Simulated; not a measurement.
**Geometry relaxation, with input and output: C**

The run: geometry relaxation of C (Fmmm, 4 atoms in the cell). Method and program: DFT LDA, scalar-relativistic, plane waves, PAW, no spin polarisation.

The structure derives from a Materials Project entry. It belongs to a series of runs on one base structure; here: relaxed under LDA. Figures and captions count atoms from 1; the log counts them from 0 in places.

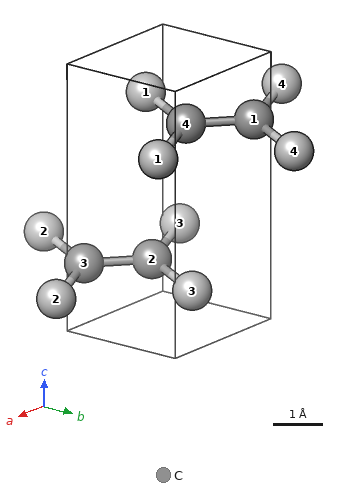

**Figure 1.** The starting structure (ball-and-stick view of the cell of the calculation, seen at an oblique angle; neighbours outside the cell are drawn fainter; atoms are numbered from 1 in the order of the input). Near neighbours in the crystal (not all of them lie inside the picture): C has 3 C at 1.41 Å.

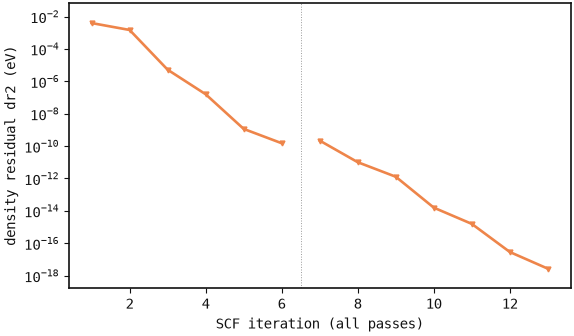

**Figure 2.** Convergence of the self-consistent field: density residual dr2 against the SCF iteration. The dotted lines part the SCF passes of the relaxation: geometry steps, rejected trials and re-solves on a re-selected basis. The passes take 6 and 7 iterations.

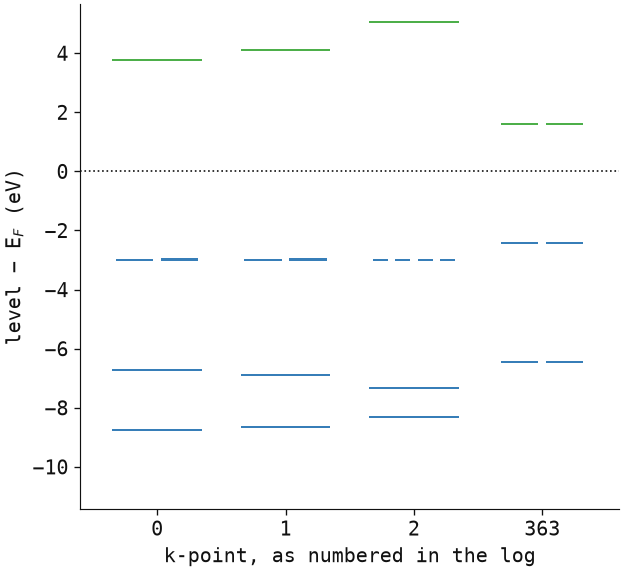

**Figure 3.** Kohn–Sham levels near the Fermi level (dotted) at the few k-points that the log prints; levels within 0.02 eV of each other stand side by side. The system is metallic on the full mesh.

The input and output of the run follow.

### The input
```yaml
crystal:
  lattice:
    - [1.2228066795, -2.116731865, 0.0]
    - [1.2228066795, 2.116731865, 0.0]
    - [0.0, 0.0, 6.7225117038]
  atoms:
    - { symbol: C, position: [0.0833124673, 0.9166875327, 0.75] }
    - { symbol: C, position: [0.5833124673, 0.4166875327, 0.25] }
    - { symbol: C, position: [0.9166875327, 0.0833124673, 0.25] }
    - { symbol: C, position: [0.4166875327, 0.5833124673, 0.75] }
basis:
  ecutwfc: 420
kpoints:
  mp_grid: { grid: [18, 18, 6] }
hamiltonian:
  xc: lda
scf:
  occupations: { method: fermi_dirac, width: 0.15 }
output:
  forces: true
  stress: true
  eigenvalues: true
relax:
  adjacent_minimum: "off"
  f_tol: 0.001
  max_steps: 60
  cell: { stress_tol: 0.01 }
```

Launch command:
```bash
dft run input.yaml --threads 1 --pin off --max-ram 3072MiB --backend cpu --events-out ev --progress --plain --runs-dir out
```

### Output
```
Engine: dft, x86_64-unknown-linux-gnu
Pseudopotentials: kind: paw
Pseudopotential: C, paw, valence charge 4, recommended cutoff 420 eV (normal), C.paw
Functional definition: SPW92
  exchange = slater_x
  correlation = pw_c
Crystal: 4 atoms, lattice volume = 34.800 Å³
Basis set: ecut = 420 eV, 653 PW (Γ)
Bands: 12, of which v1, the nominal top of the filled ones, is band 8 counted from 1 (7 counted from 0)
Symmetry: 16 space group operations
Space group: Fmmm (ITA 69), of the structure as read, at distance tolerance 3.3e-5 Å
k-points: 364 of 1944
Non-local potential: C, projectors of the file, l = 0: 2, l = 1: 2, l = 2: 1
PAW form: soft (Blöchl's): semilocal exchange-correlation on the pseudo side does not see the compensation charge
PAW frozen core: C, regenerated for the run's functional, and the local potential with it (the file was generated under x = pbe(κ = 0.804, μ = 0.2195149727645171), c = pbe(β = 0.06672455060314922))
PAW one-centre angular grid: C, 110 points (default); XC on 64 Gauss nodes
Initial density: superposition of atomic densities (neutral atoms: chi_scale 0, normalization atom), corrected by the library's trained network
Initial wavefunctions: pseudopotential atomic-orbital guess
Functional: x = slater, c = lda
SCF iter   1: F=—  HF=-971.929934 eV  |F-HF|=—  |Δ(HF+E_count)|=         —  Δρ=5.87e-3  dr2=3.96e-3  ethr=1.77e-3  ⟨swp⟩=4.9  Hψ=23311  notcnv=0
preconditioner: auto → none  [metal: Δε(μ)=0.107 eV  Ē_g=15.728 eV  σ=0.150 eV  W_gap=0.17  n_scr=4 (ndim 8)  ℏωp=25.2 eV  f_vac=0.006  D(μ)=0.07/eV (n_scr^D=0)  sad-step TF]
SCF iter   2: F=—  HF=-971.929626 eV  |F-HF|=—  |Δ(HF+E_count)|=   3.08e-4  Δρ=3.30e-3  dr2=1.48e-3  ethr=2.48e-5  ⟨swp⟩=1.4  Hψ=7785  notcnv=0
SCF iter   3: F=—  HF=-971.929371 eV  |F-HF|=—  |Δ(HF+E_count)|=   2.55e-4  Δρ=1.73e-4  dr2=5.21e-6  ethr=9.27e-6  ⟨swp⟩=1.0  Hψ=4369  notcnv=0
SCF iter   4: F=—  HF=-971.929375 eV  |F-HF|=—  |Δ(HF+E_count)|=   4.39e-6  Δρ=3.37e-5  dr2=1.59e-7  ethr=3.26e-8  ⟨swp⟩=2.2  Hψ=6982  notcnv=0
iter 5 did not close the SCF: its close was put off for the readings that it lacked (scf_convergence_deferred on its scf_iter line)
SCF iter   5: F=-971.929376 eV  HF=-971.929376 eV  |F-HF|=5.98e-10  |Δ(HF+E_count)|=   2.32e-7  Δρ=2.49e-6  dr2=1.15e-9  ethr=9.95e-10  ⟨swp⟩=2.2  Hψ=6675  notcnv=0
SCF iter   6: F=-971.929376 eV  HF=-971.929376 eV  |F-HF|=1.10e-10  |Δ(HF+E_count)|=  1.96e-10  Δρ=6.60e-7  dr2=1.50e-10  ethr=7.18e-12  ⟨swp⟩=1.7  Hψ=14149  notcnv=0
the search or the solves at the SCF's close seem to have found levels that the self-consistency loop had missed (the run counts 1). By its estimate they hold under 1e-12 electrons; where the run keeps them, the occupations were computed again with them
SCF 1 converged in 6 iterations: F = -971.929376 eV  dr2 = 1.50e-10
  greatest PAW one-centre occupation: 0.671 electrons in one spin orbital (limit 2), on the C atom at site 3 (counted from 0), in its partial waves of l = 0
relax step   1: F+E_penalty+E_count = -971.92937563 eV  Δ(F+E_penalty+E_count) = +0.000e0 eV  max|allowed force component| = 1.481e-4 eV/Å  Δτ_max = 0.0000 Å  P = -0.002 GPa  Ω = 34.800 Å³  (6 SCF iters, dr2 threshold 1.00e-7 eV, accepted)
Initial density: handed on by an earlier stage of this run
Initial wavefunctions: pseudopotential atomic-orbital guess (no wavefunctions were taken with the density)
iter 1 solved again at ethr=1.33e-7 eV; its pass at ethr=3.10e-3 eV (dr2=2.13e-5 eV) is discarded
SCF iter   1: F=—  HF=-971.929375 eV  |F-HF|=—  |Δ(HF+E_count)|=         —  Δρ=7.24e-7  dr2=2.18e-10  ethr=1.33e-7  ⟨swp⟩=3.7  Hψ=36606  notcnv=0
eigensolver tolerance schedule: the retry pair's looser diagonalisation over-reported the residual by 97563.22 of it (diagonalisation noise at an unbounded share of the residual, at the tolerance the schedule requests for it); recorded, not acted on — ethr = c·dr2/N_el stays at c = 1.0e-1
preconditioner: auto → none  [metal: Δε(μ)=0.106 eV  Ē_g=15.729 eV  σ=0.150 eV  W_gap=0.17  n_scr=4 (ndim 8)  ℏωp=25.2 eV  f_vac=0.000  D(μ)=0.07/eV (n_scr^D=0)]
SCF iter   2: F=—  HF=-971.929376 eV  |F-HF|=—  |Δ(HF+E_count)|=   1.79e-7  Δρ=2.82e-7  dr2=1.01e-11  ethr=1.36e-12  ⟨swp⟩=3.6  Hψ=10825  notcnv=0
iter 3 did not close the SCF: its close was put off for the readings that it lacked (scf_convergence_deferred on its scf_iter line)
SCF iter   3: F=-971.929376 eV  HF=-971.929376 eV  |F-HF|=3.41e-13  |Δ(HF+E_count)|=  3.07e-12  Δρ=1.09e-7  dr2=1.28e-12  ethr=1.00e-12  ⟨swp⟩=1.0  Hψ=4368  notcnv=0
iter 4 did not close the SCF: its close was put off for the readings that it lacked (scf_convergence_deferred on its scf_iter line)
SCF iter   4: F=-971.929376 eV  HF=-971.929376 eV  |F-HF|=2.27e-13  |Δ(HF+E_count)|=  4.55e-13  Δρ=9.89e-9  dr2=1.58e-14  ethr=1.00e-12  ⟨swp⟩=1.0  Hψ=4368  notcnv=0
iter 5 did not close the SCF: its close was put off for the readings that it lacked (scf_convergence_deferred on its scf_iter line)
SCF iter   5: F=-971.929376 eV  HF=-971.929376 eV  |F-HF|=1.14e-13  |Δ(HF+E_count)|=  1.14e-13  Δρ=2.51e-9  dr2=1.57e-15  ethr=1.00e-12  ⟨swp⟩=1.0  Hψ=4368  notcnv=0
iter 6 did not close the SCF: its close was put off for the readings that it lacked (scf_convergence_deferred on its scf_iter line)
SCF iter   6: F=-971.929376 eV  HF=-971.929376 eV  |F-HF|=2.27e-13  |Δ(HF+E_count)|=    0.00e0  Δρ=3.88e-10  dr2=2.88e-17  ethr=1.00e-12  ⟨swp⟩=1.0  Hψ=4368  notcnv=0
SCF iter   7: F=-971.929376 eV  HF=-971.929376 eV  |F-HF|=0.00e0  |Δ(HF+E_count)|=  2.27e-13  Δρ=1.09e-10  dr2=2.69e-18  ethr=1.00e-12  ⟨swp⟩=2.2  Hψ=12103  notcnv=0
SCF 2 converged in 7 iterations: F = -971.929376 eV  dr2 = 2.69e-18
relax step   2: F+E_penalty+E_count = -971.92937563 eV  Δ(F+E_penalty+E_count) = -3.820e-11 eV  max|allowed force component| = 1.568e-4 eV/Å  Δτ_max = 0.0000 Å  P = -0.002 GPa  Ω = 34.800 Å³  stress off target by 8.90e-3 GPa  SCF on the basis re-selected at this cell (its energy is not comparable with the rows above)  (7 SCF iters)
basis re-selected at this cell: Δ(F+E_penalty+E_count) = -3.820e-11 eV, ΔP = -0.000 GPa vs the last step (what re-selecting the basis moved, of the pressure what is left beyond the Pulay correction that the steps carried, after the strain that the cell walked since its last selection, with what the two solves' SCF thresholds leave and, on support functions, any second-order correction that the steps lacked; it is no measure of the basis error at this ecutwfc). This SCF's stress stands 8.90e-3 GPa from its target on what of the cell is left free (relax.cell.stress_tol is 1.00e-2 GPa) and its largest allowed force component is 1.57e-4 eV/Å (relax.f_tol is 1.00e-3 eV/Å): within both
SCF converged after 7 iterations
Free energy (F): -971.929376 eV
Harris-Foulkes:  -971.929376 eV  (|F-HF|=0.00e0)
Internal energy: -971.924094 eV  (E = F + TS)
E sigma→0 (E₀):  -971.926735 eV
Entropy (-TS):   -0.005281 eV (-1.320 meV/atom)
Fermi energy:    6.868608 eV
--- Per-component energies (eV) ---
  E_band       = -36.373290
  E_kinetic    = 366.142119
  E_local      = -623.138361  (includes V_loc(G=0)·N_el)
  E_nonlocal   = 114.297590
  E_hartree    = 187.223401
  E_xc         = -190.694006
  E_vxc        = -237.111497  (∫ρ·V_xc dr)
  E_paw        = -367.853375  (= ΣΔE_a)
  E_vpaw       = -31.009982  (= ΣTr[D̂ρ^β])
  E_aug_tail   = 0.000039  (compensation charges beyond the density's cutoff)
  E_ewald      = -458.152832
  E_core_change = 0.251330  (= ΣΔE_core)
  E_smearing   = -0.005281  (= −TS)
  E_closure    = -0.000000  (closes the sum)
  Σ components = -971.929376   (vs F -971.929376, Δ=0.00e0)
--- Forces (eV/Å), atoms counted from 1 ---
  atom   1  C      0.00000000    -0.00015684     0.00000000
  atom   2  C      0.00000000    -0.00015684     0.00000000
  atom   3  C      0.00000000     0.00015684    -0.00000000
  atom   4  C      0.00000000     0.00015684    -0.00000000
  max |Σ_I F_I| component: 3.89e-16 eV/Å
--- Stress (GPa, compression-positive) ---
       -0.003458      -0.000000       0.000000
       -0.000000      -0.008902      -0.000000
        0.000000      -0.000000       0.006002
  P = ⅓ Tr σ = -0.0021 GPa (-0.021 kbar)
--- Band table (eV; the first three rows and the last of 364) ---
  k-point 0: bands = ["-12.7693", "-12.4562", "-1.8841", "0.1370", "3.8535", "3.8719", "3.8839", "3.8883", "10.6458", "15.2903", "15.3279", "15.3633"]
  k-point 1: bands = ["-12.7497", "-12.4786", "-1.7702", "-0.0301", "3.8558", "3.8727", "3.8832", "3.8860", "10.9877", "15.2960", "15.3292", "15.3605"]
  k-point 2: bands = ["-12.6950", "-12.5387", "-1.4482", "-0.4549", "3.8625", "3.8749", "3.8796", "3.8814", "11.9303", "14.8303", "15.3144", "15.3365"]
  k-point 363: bands = ["-7.2237", "-7.2237", "-6.4268", "-6.4268", "0.4023", "0.4023", "4.4510", "4.4510", "8.4651", "8.4651", "14.5765", "14.5765"]
--- Relaxed structure (1 steps of the walk, 1 accepted, 1 SCFs on fresh bases) ---
  F+E_penalty+E_count = -971.92937563 eV   max|allowed force component| = 1.568e-4 eV/Å   (the final SCF, on the basis selected at the relaxed cell)
  cell:  # Å, volume = 34.8005 Å³
    - [1.2228066795, -2.116731865, 0.0]
    - [1.2228066795, 2.116731865, 0.0]
    - [0.0, 0.0, 6.7225117038]
  atoms:
    - { symbol: C, position: [0.08331246730000008, 0.9166875327000001, 0.7500000000000001] }
    - { symbol: C, position: [0.5833124673000001, 0.41668753270000014, 0.25000000000000006] }
    - { symbol: C, position: [0.9166875327000001, 0.08331246730000008, 0.25000000000000006] }
    - { symbol: C, position: [0.41668753270000014, 0.5833124673000001, 0.7500000000000001] }
```

### Trajectory as extended XYZ (Å, eV, eV/Å), 2 frames, from step=1 to step=2
```
4
Lattice="1.2228 -2.1167 0.0000 1.2228 2.1167 0.0000 0.0000 0.0000 6.7225" Properties=species:S:1:pos:R:3:forces:R:3 step=1 energy=-971.92938 pressure_GPa=-0.00
C     1.2228    1.7640    5.0419    0.0000  -0.0001   0.0000
C     1.2228   -0.3527    1.6806    0.0000  -0.0001   0.0000
C     1.2228   -1.7640    1.6806    0.0000   0.0001   0.0000
C     1.2228    0.3527    5.0419    0.0000   0.0001   0.0000
4
Lattice="1.2228 -2.1167 0.0000 1.2228 2.1167 0.0000 0.0000 0.0000 6.7225" Properties=species:S:1:pos:R:3:forces:R:3 step=2 energy=-971.92938 pressure_GPa=-0.00
C     1.2228    1.7640    5.0419    0.0000  -0.0002   0.0000
C     1.2228   -0.3527    1.6806    0.0000  -0.0002   0.0000
C     1.2228   -1.7640    1.6806    0.0000   0.0002   0.0000
C     1.2228    0.3527    5.0419    0.0000   0.0002   0.0000
```

### Results in brief

```tsv
quantity	value
outcome	converged
space group (tolerance 0.01 Å)	Fmmm (69)
electrons treated	16
free energy	−971.9294 eV
Fermi energy	6.869 eV
gap on the k-point mesh	none (metallic)
pressure	0.00 GPa
final volume	34.80 Å³
largest force (length of the vector) at the end	under 0.001 eV/Å
final cell	a = 2.445 Å, b = 2.445 Å, c = 6.723 Å, α = 90.00°, β = 90.00°, γ = 119.97°
hardware	1 thread of Intel Xeon @ 2.50GHz (Skylake/Cascade Lake), 192 GiB of memory available, shared host
wall time	24 s
peak memory	0.48 GiB
```

### Notes

Results are sensitive to the k-point mesh.
